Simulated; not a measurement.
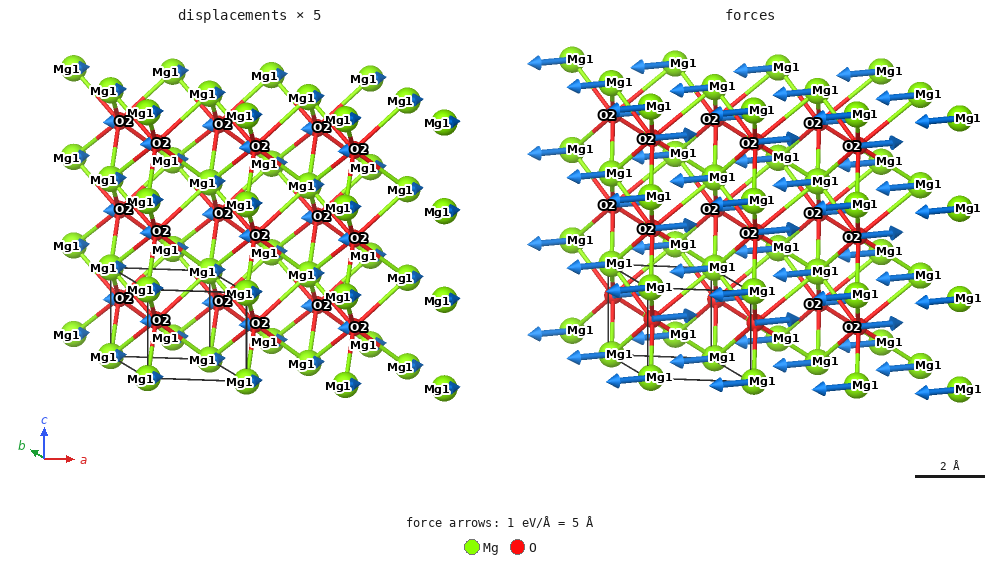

Left: a symmetric starting cell of MgO, with blue arrows for the displacements applied to it (without the part that the change of the cell carries along). Right: the displaced structure with the computed forces. Besides, the cell is strained by +6.3 % along b, +3.6 % along [2 1 0], +2.0 % along c (volume +12.4 %). A ball-and-stick model of the cell of the calculation, repeated 3 × 2 × 3 with one cell outlined, seen slightly off an axis.

Theory: DFT PBE, scalar-relativistic, plane waves, PAW. Set-up: plane-wave cutoff 420 eV; k-point mesh 12 × 12 × 10; occupations gaussian; smearing width 0.02 eV; no spin polarisation.

Q: Where do the forces point?

A: Atoms are displaced by 0.10 Å relative to the cell: Mg1 0.10 Å along [2 1 0], O2 0.10 Å along [−2 −1 0]. No relaxation follows. The starting cell wasn't computed here and needn't be at equilibrium, so the pressure needn't be due to the change alone. The pressure is −11.2 GPa (not all of it need come from the change, since the unchanged cell can be under pressure at this level too). The principal stresses (compression positive) are −4.4 GPa along c, −9.3 GPa along [2 1 0], −19.8 GPa along b. The largest forces, 0.29 eV/Å, act on Mg1 and O2; on Mg1 it points along [−2 −1 0]. The forces point straight back along the displacements (cosine −1.00). Among the bonded contacts that change: Mg–O 2.162 → 2.180 to 2.393 Å. The space group (tolerance 0.01 Å) goes from P-6m2 (No. 187) to Amm2 (No. 38).

Cost: the PBE single point behind this (2 atoms in its input) took 18 s of wall time on one thread (processor not recorded). The command was `dft run input.yaml --threads 1 --pin off --max-ram 1331MiB --backend cpu --events-out ev --progress --plain --runs-dir out`. The program was a development build.
